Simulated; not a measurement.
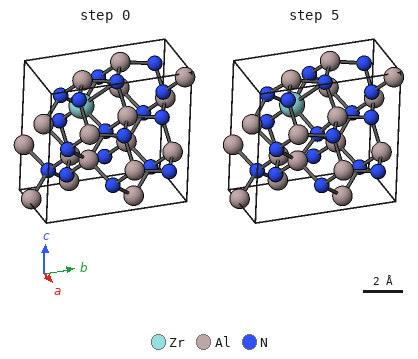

The structure of a defect cell of composition ZrAl₁₇N₁₈ before (left) and after (right) a relaxation, at one scale.

Style: ball-and-stick. Shown: the cell of the calculation (origin shifted), slightly off an axis.

Level of theory: DFT PBE, scalar-relativistic, plane waves, PAW. Set-up: plane-wave cutoff 420 eV; k-point mesh 2 × 2 × 2; occupations gaussian; smearing width 0.02 eV; mesh shifted by (0.5, 0.5, 0.5); collinear spin; atoms relaxed in a fixed cell; force threshold 0.03 eV/Å; at most 40 steps.

Describe what moved and what it gained.

Answer. The largest moves, 0.22 Å, are those of N atoms. By element the largest moves are N 0.22 Å, Zr 0.15 Å, Al 0.06 Å. The cell stays as it was. Among the contacts that change: N–Zr 1.915 → 2.190 Å, N–Zr 3.103 → 2.878 Å, N–Zr 1.902 → 2.079 Å, Al–N 1.915 → 1.970 Å. Bond angles that change, for instance: Zr–N–Al 108.2° → 99.9°, N–Al–N 110.7° → 104.3°, Al–N–Al 108.2° → 113.1°. After 4 accepted moves (5 points after the start) the energy has fallen by 1.840 eV per cell of the calculation. The largest force component goes from 4.6 to 0.028 eV/Å. The line search rejected the trial step at point 3 of the run, counted from 0.

Limits of the set-up: the k-point mesh may be coarse for a cell with partly filled bands; the periodic images lie only 7.4 Å apart, so the values are limited by the cell's size.

Timing: the PBE relaxation behind this (36 atoms in its input) took 43 s of wall time on 8 threads of Arm Neoverse V1, with a peak memory of 1.1 GiB. The command was `dft run input.yaml --threads 8 --pin off --max-ram 16384MiB --backend cpu --events-out ev --progress --plain --runs-dir out`. The host was shared, and the program was a development build.
